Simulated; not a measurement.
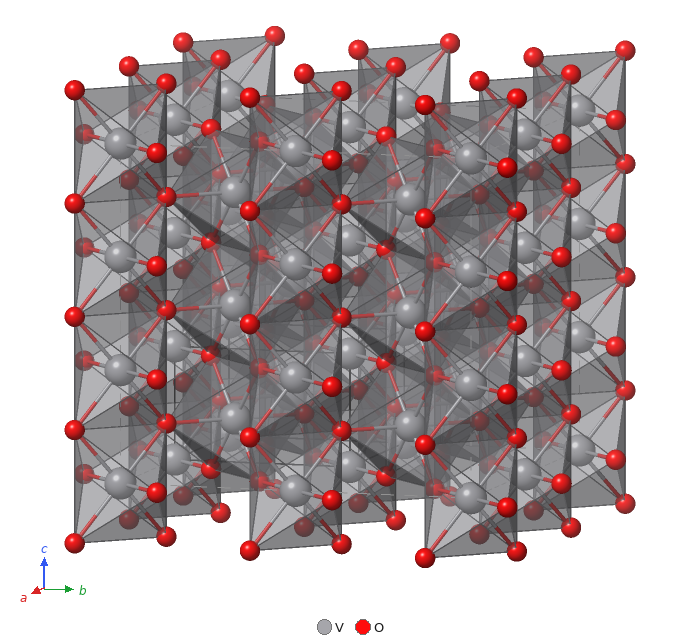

Polyhedra are drawn about V (bonds: O–V below 2.2 Å); other atoms are plain spheres.

VO2 (space group P4_2/mnm, No. 136). Coordinates: the geometry relaxed with the program, DFT r2SCAN, scalar-relativistic, plane waves, PAW.

Sharing among the drawn polyhedra:

| site | polyhedron | corner-sharing neighbours | edge-sharing | face-sharing | bond (Å) |
| --- | --- | --- | --- | --- | --- |
| V | VO6 octahedron | 8 | 2 | 0 | 1.91–1.93 |

They form a three-dimensional framework of corner- and edge-sharing octahedra.

The r2SCAN cell relaxation behind this (6 atoms in its input) took 15 min of wall time on one thread of Arm Neoverse V2. The host was shared, and the program was a development build.
